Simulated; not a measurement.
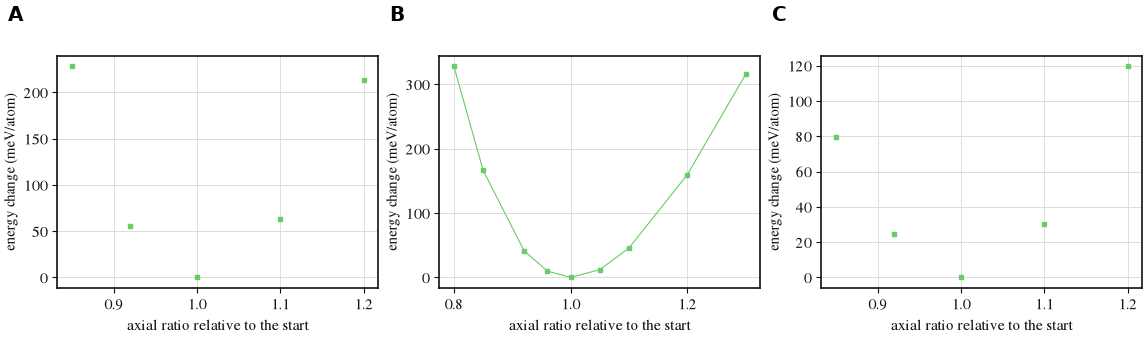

Each panel shows the energy change against relative axial ratio for one of these solids: Ag, R-3m (No. 166), 17.3 Å³/atom, path axial; AlGaAs₂, R3m (No. 160), 22.8 Å³/atom, path axial; ZnO, P6_3mc (No. 186), 11.9 Å³/atom, path axial.

Calculation: deformation of a crystal at fixed volume, lengths along the axis scaled against those across it, fractional coordinates fixed, by plane-wave density functional theory with PAW datasets, free energies less that of the undisturbed cell, pressure positive in compression; scalar-relativistic. Level: r2SCAN, no spin polarisation.

> Which panel belongs to which solid?

A is AlGaAs₂ (energy change from 0 meV/atom to 228 meV/atom); B is ZnO (energy change from 0 meV/atom to 328 meV/atom); C is Ag (energy change from 0 meV/atom to 120 meV/atom).

For Ag, limits of the calculation: the atomic fractions, and in a volume scan the shape, are frozen while scaling, which makes layered, chain and framework solids too stiff.

For AlGaAs₂, limits of the calculation: the atomic fractions, and in a volume scan the shape, are frozen while scaling, which makes layered, chain and framework solids too stiff.

For ZnO, limits of the calculation: reference crystal is not relaxed; the atomic fractions, and in a volume scan the shape, are frozen while scaling, which makes layered, chain and framework solids too stiff.

Run times: 19 of the runs behind this (r2SCAN single point; inputs of 3 to 4 atoms) took 13 s to 3.2 min of wall time each (median 73 s), on one thread of Arm Neoverse V2 or Intel Xeon at 2.7 GHz. Launch command: `dft run input.yaml --threads 1 --pin off --max-ram 2560MiB --backend cpu --events-out ev --progress --plain --runs-dir out`. The hosts were shared with other jobs. The program was a development build.
